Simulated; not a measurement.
System: Cu₃Sn.

```
Cu Sn
1.0
     5.48207    0.00000    0.00000
    -2.74104    4.74761    0.00000
     0.00000    0.00000    4.31358
Cu Sn
6 2
Direct
  0.15587 0.84413 0.75000
  0.31174 0.15587 0.25000
  0.84413 0.68826 0.25000
  0.15587 0.31174 0.75000
  0.68826 0.84413 0.75000
  0.84413 0.15587 0.25000
  0.33333 0.66667 0.25000
  0.66667 0.33333 0.75000
```

Space group P6₃/mmc; a cell that goes back to a database of computed crystals (as listed there, or changed since), not necessarily the ambient phase; computed without spin polarisation.

All numbers below come from DFT r2SCAN, scalar-relativistic, plane waves, PAW.

### What will maps of the valence pseudo-density and electron localisation function show?

Cu–Cu (2.56 Å): ρ at the midpoint is about 0.29 e/Å³; the ELF is about 0.20 at the midpoint: no shared electron pair shows on this line.
Cu–Sn (2.74 Å): ρ at the midpoint is about 0.27 e/Å³; the ELF is about 0.35 at the midpoint.

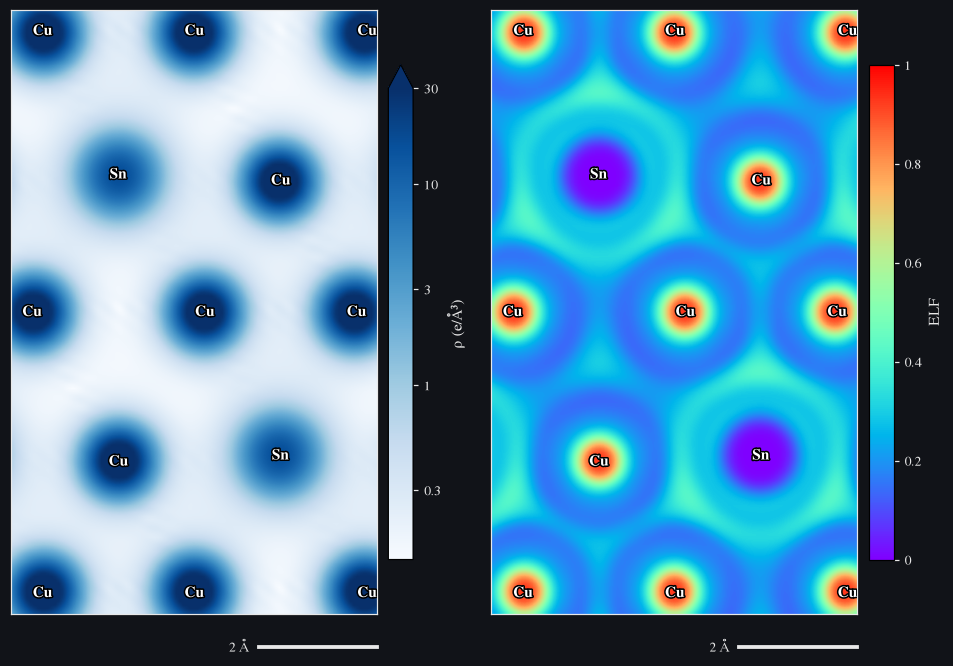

Computed valence pseudo-density and electron localisation function on the (001) plane of the conventional cell, in this order. 

Timing: a run of the r2SCAN cell relaxation behind this (8 atoms in its input) took 5.1 min of wall time on 2 threads of Intel Xeon at 2.5 GHz (Skylake/Cascade Lake), with a peak memory of 0.92 GiB. The host was shared with other jobs. The program was a development build.
